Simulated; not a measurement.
# Two runs on LiHF2

System: LiHF2 (R-3m, 4 atoms in the cell).
Method of run A: DFT, PBEsol, plane waves, PAW, no spin polarisation.

The structure derives from a Materials Project entry. Text and figures count atoms from 1; the logs count them from 0 in places.

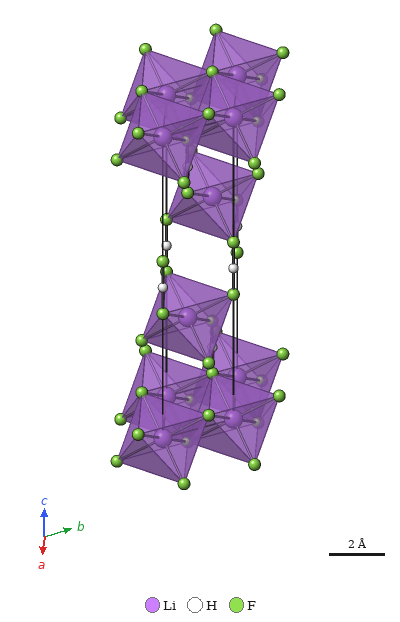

Figure 1. The starting structure (polyhedral view of the cell 3 times as large as that of the calculation, set on its symmetry axes, seen at an oblique angle; polyhedra are completed across the faces of the cell). An atom can appear more than once, as a periodic image.

The input, run A:
```yaml
crystal:
  lattice:
    - [1.46698358741, 0.84696336909, 4.3666887241]
    - [-1.46698358741, 0.84696336909, 4.3666887241]
    - [0.0, -1.69392673818, 4.3666887241]
  atoms:
    - { symbol: Li, position: [0.0, 0.0, 0.0] }
    - { symbol: H, position: [0.5, 0.5, 0.5] }
    - { symbol: F, position: [0.41330188, 0.41330188, 0.41330188] }
    - { symbol: F, position: [0.58669812, 0.58669812, 0.58669812] }
kpoints:
  mp_grid: { grid: [10, 10, 10] }
scf:
  occupations: { method: fixed }
  n_extra_bands: 4
hamiltonian:
  xc: pbesol
  pseudopotentials: { kind: paw }
relax:
  f_tol: 0.002
  max_steps: 80
  cell: {}
output:
  forces: true
  stress: true
```

Launched with:
```bash
dft run input.yaml --threads 2 --pin off --max-ram 6144MiB --backend cpu --events-out ev --progress --plain --runs-dir out
```

Hardware: 2 threads of Intel Xeon @ 2.50GHz (Skylake/Cascade Lake), 32 GiB of memory available, shared host.

Output, shortened to warnings, some set-up lines, iterations and results (run A):
```
Basis set: ecut = 420 eV, 645 PW (Γ), FFT grids on a1−a3, a2−a3, a3, exchange–correlation on 40×40×64 points (8 copies of the dense FFT grid, shifted against one another)
Symmetry: 12 space group operations
k-points: 116 of 1000
Initial density: superposition of atomic densities (neutral atoms: chi_scale 0, normalization atom), corrected by the library's trained network
[...]
SCF iter   1: F=—  HF=-1823.355471 eV  |F-HF|=—  |Δ(HF+E_count)|=         —  Δρ=1.24e-2  dr2=2.89e-2  ethr=1.77e-3  ⟨swp⟩=4.0  Hψ=7407  notcnv=0  defer=160
SCF iter   2: F=—  HF=-1823.347491 eV  |F-HF|=—  |Δ(HF+E_count)|=   7.98e-3  Δρ=4.15e-3  dr2=2.65e-3  ethr=1.60e-4  ⟨swp⟩=2.1  Hψ=3402  notcnv=0  defer=231
SCF iter   3: F=—  HF=-1823.346702 eV  |F-HF|=—  |Δ(HF+E_count)|=   7.89e-4  Δρ=7.99e-4  dr2=7.35e-5  ethr=1.47e-5  ⟨swp⟩=2.0  Hψ=2427  notcnv=0  defer=232
SCF iter   4: F=—  HF=-1823.346790 eV  |F-HF|=—  |Δ(HF+E_count)|=   8.77e-5  Δρ=1.41e-4  dr2=2.36e-6  ethr=4.08e-7  ⟨swp⟩=2.0  Hψ=2784  notcnv=0  defer=232
SCF iter   5: F=—  HF=-1823.346796 eV  |F-HF|=—  |Δ(HF+E_count)|=   6.42e-6  Δρ=3.36e-5  dr2=1.08e-7  ethr=1.31e-8  ⟨swp⟩=2.0  Hψ=2395  notcnv=0  defer=232
[... 56 lines ...]
SCF iter   2: F=—  HF=-1823.355397 eV  |F-HF|=—  |Δ(HF+E_count)|=   1.60e-5  Δρ=1.00e-5  dr2=3.78e-9  ethr=9.58e-11  ⟨swp⟩=2.0  Hψ=2555  notcnv=0  defer=223
SCF iter   3: F=—  HF=-1823.355397 eV  |F-HF|=—  |Δ(HF+E_count)|=   2.93e-7  Δρ=2.36e-6  dr2=3.33e-10  ethr=2.10e-11  ⟨swp⟩=2.4  Hψ=2548  notcnv=0  defer=223
SCF iter   4: F=-1823.355397 eV  HF=-1823.355397 eV  |F-HF|=4.29e-10  |Δ(HF+E_count)|=   1.80e-8  Δρ=5.59e-7  dr2=2.89e-11  ethr=1.00e-12  ⟨swp⟩=3.0  Hψ=5988  notcnv=0
SCF 10 converged in 4 iterations: F = -1823.355397 eV  dr2 = 2.89e-11
relax step  10: F+E_penalty+E_count = -1823.35539712 eV  Δ(F+E_penalty+E_count) = -2.247e-4 eV  max|allowed force component| = 1.112e-4 eV/Å  Δτ_max = 0.0000 Å  P = +0.006 …
basis re-selected at this cell: Δ(F+E_penalty+E_count) = -2.247e-4 eV, ΔP = +0.005 GPa vs the last step (what re-selecting the basis moved, of the pressure what is left beyond the Pulay correction that the steps carried, after the strain that the cell walked since its last selection, with what the …
SCF converged after 4 iterations
Free energy (F): -1823.355397 eV
Harris-Foulkes:  -1823.355397 eV  (|F-HF|=4.29e-10)
Internal energy: -1823.355397 eV  (E = F + TS)
E sigma→0 (E₀):  -1823.355397 eV
Fermi energy:    -1.148788 eV
--- Per-component energies (eV) ---
  E_band       = -200.570488
  E_kinetic    = 448.488896
  E_local      = -1374.944334  (includes V_loc(G=0)·N_el)
  E_nonlocal   = 116.245077
  E_hartree    = 491.294671
  E_xc         = -176.973897
  E_vxc        = -228.426606  (∫ρ·V_xc dr)
  E_paw        = -407.894690  (= ΣΔE_a)
  E_vpaw       = -144.526005  (= ΣTr[D̂ρ^β])
  E_aug_tail   = 0.003339  (compensation charges beyond the density's cutoff)
  E_ewald      = -919.659344
  E_core_change = 0.084885  (= ΣΔE_core)
  E_smearing   = -0.000000  (= −TS)
  E_closure    = 0.000000  (closes the sum)
  Σ components = -1823.355397   (vs F -1823.355397, Δ=0.00e0)
--- Forces (eV/Å), atoms counted from 1 ---
  atom   1  Li     0.00000000     0.00000000    -0.00000000
  atom   2  H     -0.00000000     0.00000000     0.00000000
  atom   3  F      0.00000000    -0.00000000     0.00011116
  atom   4  F      0.00000000     0.00000000    -0.00011116
  max |Σ_I F_I| component: 1.16e-18 eV/Å
--- Stress (GPa, compression-positive) ---
        0.012236       0.000000      -0.000000
        0.000000       0.012236       0.000000
       -0.000000       0.000000      -0.005382
  P = ⅓ Tr σ = 0.0064 GPa (0.064 kbar)
--- Relaxed structure (7 steps of the walk, 7 accepted, 3 SCFs on fresh bases) ---
  F+E_penalty+E_count = -1823.35539712 eV   max|allowed force component| = 1.112e-4 eV/Å   (the final SCF, on the basis selected at the relaxed cell)
  cell:  # Å, volume = 33.9308 Å³
    - [1.4954930392747072, 0.863423308796464, 4.379603166555637]
    - [-1.4954930392747072, 0.863423308796464, 4.379603166555637]
    - [-1.9783982800232253e-32, -1.726846617592928, 4.379603166555637]
  atoms:
    - { symbol: Li, position: [-4.1543199969601545e-21, -4.1543199969604126e-21, -4.154319996960176e-21] }
[...]
```

For run B the input was changed thus:
```diff
-  mp_grid: { grid: [10, 10, 10] }
+  mp_grid: { grid: [14, 14, 14] }
-  occupations: { method: fixed }
-  n_extra_bands: 4
+  occupations: { method: fermi_dirac, width: 0.1 }
+  write_density: true
+  write_potential: true
+  elf: true
+  volumetric_format: npy
```

What does this change do to the results?

The free energy of run B is 0.01 meV per atom lower, the joint effect of these numerical settings. The SCF takes 47 iterations over all geometry steps against 46. The irreducible k-points go from 116 to 288. On the same kind of shared host run B took about 3 times as long.

Output, shortened to warnings, some set-up lines, iterations and results (run B):
```
Basis set: ecut = 420 eV, 645 PW (Γ), FFT grids on a1−a2, a2, −a2+a3, exchange–correlation on 40×64×40 points (8 copies of the dense FFT grid, shifted against one another)
Symmetry: 12 space group operations
k-points: 288 of 2744
Initial density: superposition of atomic densities (neutral atoms: chi_scale 0, normalization atom), corrected by the library's trained network
[...]
SCF iter   1: F=—  HF=-1823.355364 eV  |F-HF|=—  |Δ(HF+E_count)|=         —  Δρ=1.23e-2  dr2=2.87e-2  ethr=1.77e-3  ⟨swp⟩=5.1  Hψ=19307  notcnv=0
SCF iter   2: F=—  HF=-1823.347583 eV  |F-HF|=—  |Δ(HF+E_count)|=   7.78e-3  Δρ=4.09e-3  dr2=2.56e-3  ethr=1.60e-4  ⟨swp⟩=2.2  Hψ=8988  notcnv=0
SCF iter   3: F=—  HF=-1823.346829 eV  |F-HF|=—  |Δ(HF+E_count)|=   7.54e-4  Δρ=8.07e-4  dr2=7.30e-5  ethr=1.42e-5  ⟨swp⟩=2.0  Hψ=5455  notcnv=0
SCF iter   4: F=—  HF=-1823.346918 eV  |F-HF|=—  |Δ(HF+E_count)|=   8.88e-5  Δρ=1.48e-4  dr2=2.88e-6  ethr=4.06e-7  ⟨swp⟩=2.1  Hψ=5716  notcnv=0
SCF iter   5: F=—  HF=-1823.346924 eV  |F-HF|=—  |Δ(HF+E_count)|=   6.30e-6  Δρ=3.58e-5  dr2=1.14e-7  ethr=1.60e-8  ⟨swp⟩=2.0  Hψ=6031  notcnv=0
[... 57 lines ...]
SCF iter   3: F=—  HF=-1823.355427 eV  |F-HF|=—  |Δ(HF+E_count)|=   2.98e-7  Δρ=2.20e-6  dr2=3.12e-10  ethr=2.36e-11  ⟨swp⟩=2.4  Hψ=6523  notcnv=0
SCF iter   4: F=—  HF=-1823.355427 eV  |F-HF|=—  |Δ(HF+E_count)|=   1.35e-8  Δρ=6.20e-7  dr2=4.25e-11  ethr=1.00e-12  ⟨swp⟩=5.8  Hψ=15679  notcnv=0
SCF iter   5: F=-1823.355427 eV  HF=-1823.355427 eV  |F-HF|=4.09e-12  |Δ(HF+E_count)|=  3.38e-10  Δρ=2.31e-7  dr2=7.45e-12  ethr=1.00e-12  ⟨swp⟩=5.1  Hψ=14387  notcnv=0
SCF 10 converged in 5 iterations: F = -1823.355427 eV  dr2 = 7.45e-12
relax step  10: F+E_penalty+E_count = -1823.35542697 eV  Δ(F+E_penalty+E_count) = -2.655e-4 eV  max|allowed force component| = 8.337e-5 eV/Å  Δτ_max = 0.0000 Å  P = +0.006 …
basis re-selected at this cell: Δ(F+E_penalty+E_count) = -2.655e-4 eV, ΔP = +0.004 GPa vs the last step (what re-selecting the basis moved, of the pressure what is left beyond the Pulay correction that the steps carried, after the strain that the cell walked since its last selection, with what the …
SCF converged after 5 iterations
Free energy (F): -1823.355427 eV
Harris-Foulkes:  -1823.355427 eV  (|F-HF|=4.09e-12)
Internal energy: -1823.355427 eV  (E = F + TS)
E sigma→0 (E₀):  -1823.355427 eV
Fermi energy:    3.123219 eV
--- Per-component energies (eV) ---
  E_band       = -200.575233
  E_kinetic    = 448.487515
  E_local      = -1374.971178  (includes V_loc(G=0)·N_el)
  E_nonlocal   = 116.245603
  E_hartree    = 491.305787
  E_xc         = -176.973553
  E_vxc        = -228.426141  (∫ρ·V_xc dr)
  E_paw        = -407.894732  (= ΣΔE_a)
  E_vpaw       = -144.526028  (= ΣTr[D̂ρ^β])
  E_aug_tail   = 0.003339  (compensation charges beyond the density's cutoff)
  E_ewald      = -919.643094
  E_core_change = 0.084885  (= ΣΔE_core)
  E_smearing   = -0.000000  (= −TS)
  E_closure    = 0.000000  (closes the sum)
  Σ components = -1823.355427   (vs F -1823.355427, Δ=0.00e0)
--- Forces (eV/Å), atoms counted from 1 ---
  atom   1  Li     0.00000000     0.00000000     0.00000000
  atom   2  H      0.00000000     0.00000000    -0.00000000
  atom   3  F      0.00000000    -0.00000000     0.00008337
  atom   4  F     -0.00000000     0.00000000    -0.00008337
  max |Σ_I F_I| component: 2.31e-18 eV/Å
--- Stress (GPa, compression-positive) ---
        0.011530       0.000000       0.000000
        0.000000       0.011530      -0.000000
        0.000000      -0.000000      -0.004911
  P = ⅓ Tr σ = 0.0060 GPa (0.060 kbar)
--- Relaxed structure (7 steps of the walk, 7 accepted, 3 SCFs on fresh bases) ---
  F+E_penalty+E_count = -1823.35542697 eV   max|allowed force component| = 8.337e-5 eV/Å   (the final SCF, on the basis selected at the relaxed cell)
  cell:  # Å, volume = 33.9323 Å³
    - [1.4955277167935632, 0.8634433298713103, 4.379587969488437]
    - [-1.4955277167935632, 0.8634433298713103, 4.379587969488437]
    - [-2.2096962780592715e-33, -1.7268866597426207, 4.379587969488437]
  atoms:
    - { symbol: Li, position: [-1.6164669248669457e-23, -1.616466924901016e-23, -1.616466924891914e-23] }
[...]
```

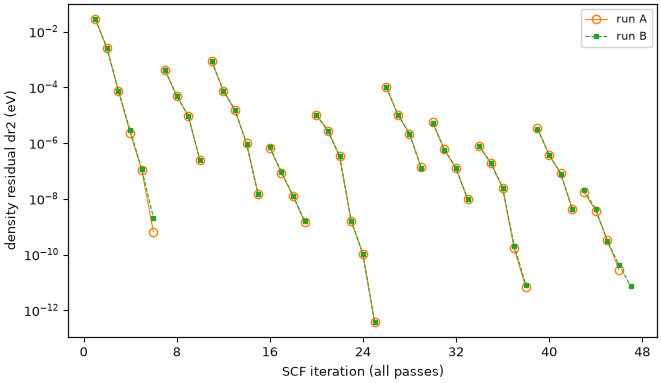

Figure 2. Convergence of the two runs: density residual dr2 against the SCF iteration. A break in a curve parts two SCF passes. Run A takes 46 iterations in all, and run B takes 47.

The two runs side by side:

```tsv
quantity	run A	run B
outcome	converged	converged
free energy per atom (eV)	−455.8388	−455.8389
pressure (GPa)	0.01	0.01
largest force (eV/Å)	0.000	0.000
SCF iterations	46	47
irreducible k-points	116	288
gap on the mesh (eV)	–	8.12
wall time (shared host)	14 s	41 s
```
